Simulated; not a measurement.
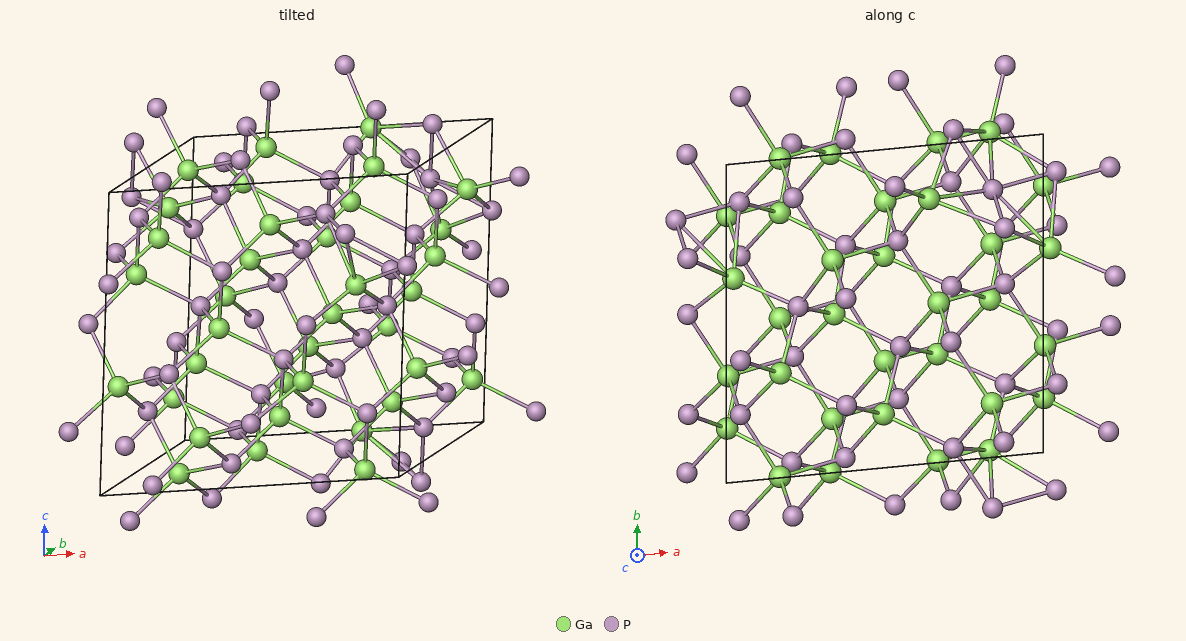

An orthographic ball-and-stick view of the structure, slightly off an axis and along the c axis. Atoms at the boundary of the simulation cell (the box) are drawn once for each face, edge or corner they touch. A few atoms beyond the faces are included.

- The structure is one of Ga24P25.
- It belongs to space group R3 (No. 146) and has a rhombohedral (trigonal R) lattice.
- In the cell are 24 Ga, 25 P, which makes 1 formula unit.
- Counting contacts within bonding distance, the coordination numbers are Ga 4 to 5 (mean 4.1) and P 4 to 6 (mean 4.2).
- The bonds build a three-dimensional framework.

The starting point was a structure listed in the Materials Project, repeated into a supercell with a point defect put in. The atoms were relaxed in a fixed cell with DFT PBE, scalar-relativistic, plane waves, PAW.

The PBE relaxation behind this (49 atoms in its input) took 8.5 min (wall time) on 4 threads of virtual AMD Turin (Zen 5), with a peak memory of 4.8 GiB. The host was shared, and the program was a development build.
